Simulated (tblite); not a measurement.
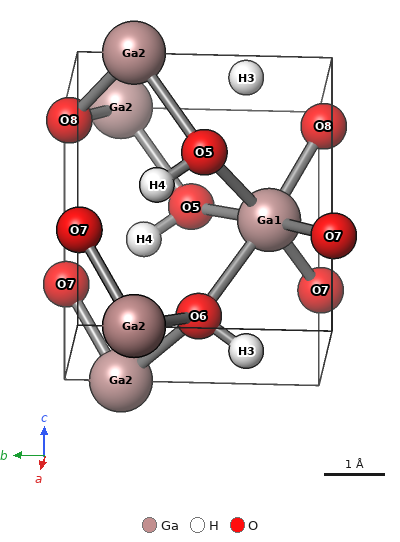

Fig. 1: The structure as given in the input (ball-and-stick view of the cell of the calculation, seen at an oblique angle; atoms are numbered from 1 in the order of the input). An atom can appear more than once, as a periodic image.

# Single-point calculation, with input and output: GaHO2

GaHO2 (Pmn2₁, 8 atoms in the cell), computed with GFN1-xTB tight binding on a periodic cluster of cells at the zone centre (tblite 0.8.0).

The structure derives from a Materials Project entry. The geometry comes from this level: r2SCAN (a point of a series of volumes). It belongs to a series of runs on one base structure; here: volume -6%.

### Log
```
------------------------------------------------------------
  cycle        total energy    energy error   density error
------------------------------------------------------------
      1     -235.1192969096  -2.3531246E+02   8.8990033E-01
      2     -193.4767961431   4.1642501E+01   9.8347879E-01
      3     -259.9271883116  -6.6450392E+01   4.4497922E-01
      4     -271.0564869262  -1.1129299E+01   6.2477944E-02
      5     -271.3906449952  -3.3415807E-01   2.8637170E-02
      6     -271.4409024087  -5.0257413E-02   7.8489343E-03
      7     -271.4457406663  -4.8382576E-03   2.6276542E-03
      8     -271.4458628073  -1.2214103E-04   2.1204925E-03
      9     -271.4462069451  -3.4413779E-04   5.2858807E-04
     10     -271.4462250982  -1.8153088E-05   2.4984602E-04
     11     -271.4462267143  -1.6161000E-06   1.1050087E-04
     12     -271.4462268849  -1.7057260E-07   2.0326645E-05
     13     -271.4462268937  -8.7855483E-09   9.0655289E-06
------------------------------------------------------------

 total:                                   5.922 sec
energy_per_cell -615.5356720718275
homo -15.351139422412304
lumo -12.529716497560857
stress [[20.34428086188935, 6.21510871345392e-07, -8.99366136731518e-07], [6.2151087144413e-07, 25.591759135105978, -2.2074940522453693e-05], [-8.993661366355818e-07, -2.207494052370104e-05, 20.31558219315559]]
charges [0.480857768263798, 0.4808460111844541, 0.44646265991266626, 0.4464626109161651, -0.45955207494516737, -0.45954884169540544, -0.46776539690984364, -0.4677692183290576]
electrons 32.0
```

This output came from the following input.

### Input file
```python
import json
from ase import Atoms
from ase.build import make_supercell
from ase.units import Bohr, GPa, Hartree
from tblite.interface import Calculator

atoms = Atoms(['Ga', 'Ga', 'H', 'H', 'O', 'O', 'O', 'O'],
              cell=[[2.89757443, 0.0, 0.0], [0.0, 4.25722899, 0.0], [0.0, 0.0, 4.80468602]],
              scaled_positions=[[0.5, 0.221670757, 0.50140758], [0.0, 0.778329243, 0.00140758], [0.5, 0.311634872, 0.019802889], [0.0, 0.688365128, 0.519802889], [0.0, 0.50166987, 0.643372624], [0.5, 0.49833013, 0.143372624], [0.0, 0.993194783, 0.348716907], [0.5, 0.006805217, 0.848716907]],
              pbc=True)
cluster = make_supercell(atoms, [[3, 0, 0], [0, 2, 0], [0, 0, 2]])
calc = Calculator('GFN1-xTB', cluster.numbers, cluster.positions / Bohr, lattice=cluster.cell[:] / Bohr, periodic=cluster.pbc)
calc.set('temperature', 0.02 / Hartree)
calc.set('max-iter', 150)
res = calc.singlepoint()
levels = res.get('orbital-energies') * Hartree
nv = round(res.get('orbital-occupations').sum() / 2)
cells = len(cluster) // len(atoms)
out = {'energy_per_cell': res.get('energy') * Hartree / cells, 'homo': levels[nv - 1], 'lumo': levels[nv],
       'stress': (-res.get('virial') * Hartree / cluster.get_volume() / GPa).tolist(), 'charges': res.get('charges')[:len(atoms)].tolist(), 'electrons': 2 * nv / cells}
json.dump(out, open('results.json', 'w'))
for key, value in out.items():
    print(key, value)
```

Launched with:
```bash
python run.py
```

### Results in brief

| quantity | value |
| --- | --- |
| outcome | converged |
| space group (tolerance 0.01 Å) | Pmn2₁ (31) |
| electrons treated | 32 |
| total energy | −615.5357 eV |
| band gap | 2.82 eV |
| pressure | 22.08 GPa |
| hardware | 1 thread of Arm Neoverse V2, 24 GiB of memory available, shared host |
| wall time | 6.4 s |
| peak memory | 0.12 GiB |
